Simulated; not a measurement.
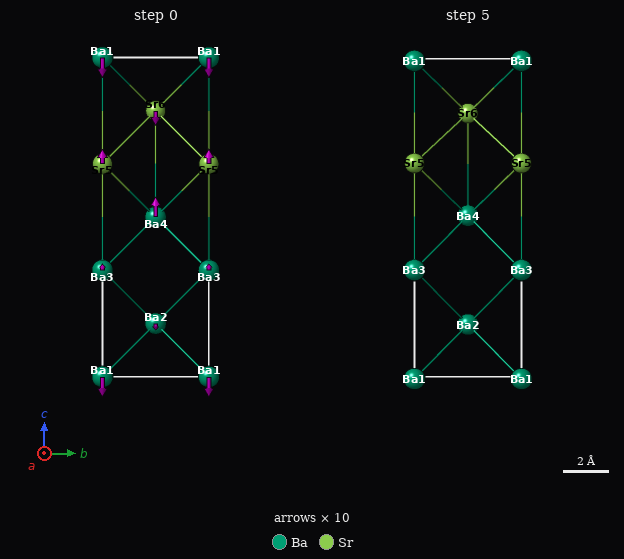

The structure of crystalline Ba2Sr (set up in P4/nmm) before (left) and after (right) a relaxation, at one scale. The purple arrows give the displacements (the part carried along by the change of the cell is left out), 10 times their true length.

Style: ball-and-stick. Shown: the cell of the calculation, along the a axis.

Case: superlattice of 4 and 2 planes along [0 0 1].

Theory: DFT PBEsol, scalar-relativistic, plane waves, PAW. Settings: plane-wave cutoff 420 eV; k-point mesh 8 × 8 × 4; occupations gaussian; smearing width 0.1 eV; no spin polarisation; cell and atoms relaxed; force threshold 0.01 eV/Å; at most 45 steps.

### What changed between the two?

The largest moves relative to the cell, 0.094 Å, are those of Ba1 and Ba4. Ba4 goes along +c. Largest moves by element: Ba 0.094 Å, Sr 0.070 Å. The drawn cell changes as follows: a = b 4.802 → 4.830 Å (+0.6 %), c 14.405 → 14.349 Å (−0.4 %); the volume changes by +0.8 %. Near-neighbour distances that change, for instance: Ba1–Sr5 4.802 → 4.619 Å, Sr5–Sr6 4.158 → 4.091 Å, Ba1–Ba2 4.158 → 4.206 Å, Ba2–Sr6 4.802 → 4.821 Å. The space group stays P4/nmm (No. 129). The energy falls by 13.7 meV per cell of the calculation in 4 accepted moves (5 points after the start). The largest force component goes from 0.086 to 0.0013 eV/Å. Pressure: 0.06 GPa at the start and 0.00 GPa at the end. The SCF was repeated once at an unchanged geometry on a basis and grid sized afresh for the cell, which shifted the energy by less than 0.05 meV per cell of the calculation at most. The run took 120 s on 2 threads of Intel(R) Xeon(R) Platinum 8488C (Sapphire Rapids) (shared host), peak memory 0.9 GiB.
